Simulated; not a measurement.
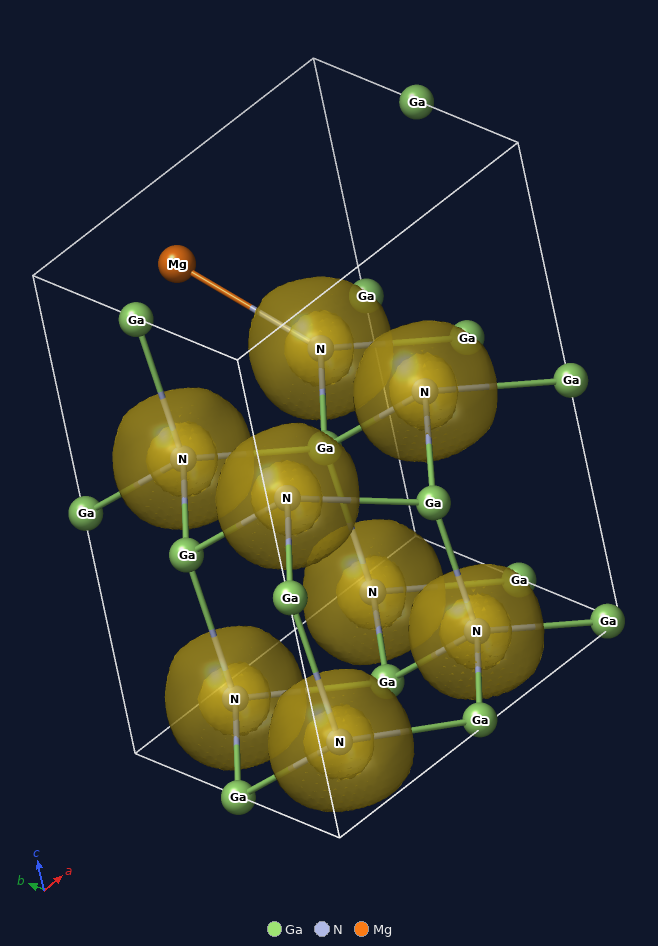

The picture shows: MgGa₈N₈ (cell charge +2, with a compensating background) (cell with a defect). Isosurface of the ELF at 0.7 (yellow), seen slightly off an axis. Core shells and regions of very low density are left out. Sticks mark near contacts.

Theory: DFT PBE, scalar-relativistic, plane waves, PAW.

In a PAW calculation such maps are meaningful between the atoms, not at the nuclei.

Q: Describe the localisation domains.

A: At this value the surface marks out eight regions wrapped around N (the valence shell of each), counted in one cell of 17 atoms. Any copies at cell faces, edges or corners count once. Along the contacts the grid gives the following. Ga–N (1.79 Å): the ELF peaks at about 0.85 in the valence shell of N, 0.6 Å from its nucleus, and is about 0.50 at the midpoint. Mg–N (2.23 Å): the ELF peaks at about 0.80 in the valence shell of N, 0.7 Å from its nucleus, and falls to about 0.05 next to Mg; an ionic contact with no shared pair.

Q: Does the calculation give a band gap?

A: It is gapped, with a Kohn–Sham gap of 1.4 eV on the k-point mesh, an upper bound to the gap of this method.

A run of the PBE relaxation behind this (17 atoms in its input) took 50 s (wall time) on 4 threads of Arm Neoverse V2, with a peak memory of 0.78 GiB. The command was `dft run input.yaml --threads 4 --pin off --max-ram 8192MiB --backend cpu --events-out ev --progress --plain --runs-dir out`. The host was shared, and the program was a development build.
